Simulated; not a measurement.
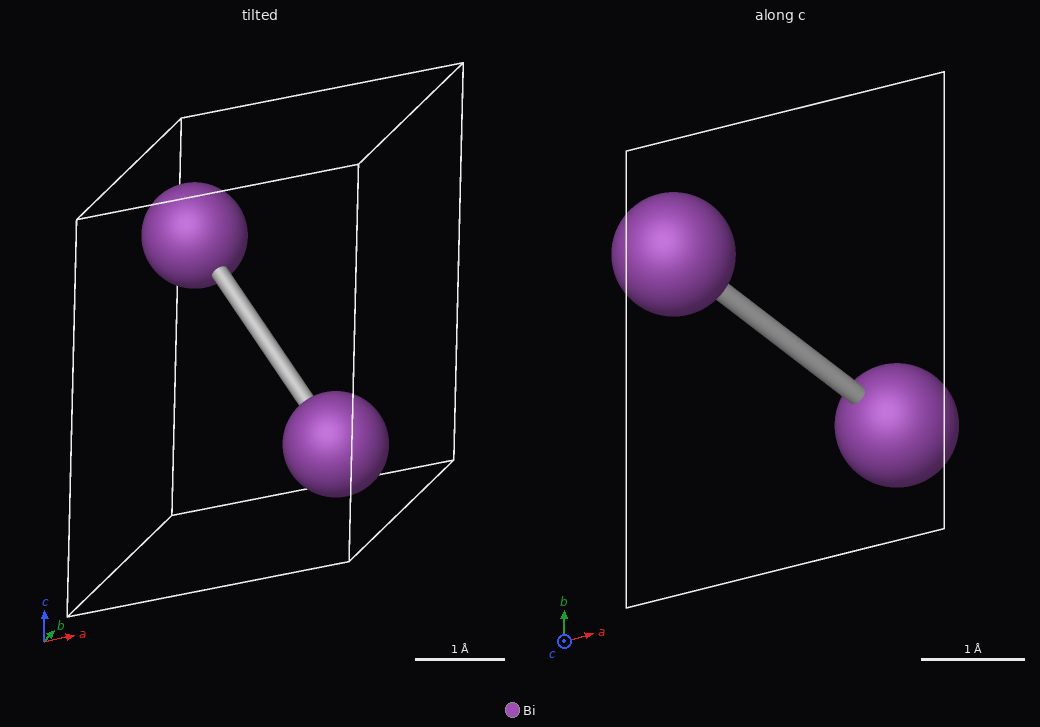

A ball-and-stick rendering, viewed slightly off an axis and along the c axis. The parallelepiped is the conventional unit cell.

Unit-cell dimensions: a = 3.268 Å, b = 4.456 Å, c = 4.593 Å, α = 84.97°, β = 77.10°, γ = 75.25°.

Treated as bonds: Bi–Bi up to 3.56 Å (cut-off distances).

What is the number of atoms per cell?

Answer. 2 (bismuth), counting shared atoms by their share.

Which space group does it belong to?

Answer. P-1 (No. 2), with Bi on 2i.

Describe the bonded network.

Answer. The bonds build a three-dimensional framework.

Origin of the cell: a measured structure from the Crystallography Open Database. The cell was then strained or its atoms displaced on purpose. The program was used for an electronic-structure calculation on it.

The run behind this (2 atoms in its input) took 24 s (wall time) on one thread of Arm Neoverse V1, with a peak memory of 0.59 GiB. The host was shared, so the time is rough. The program was a development build.
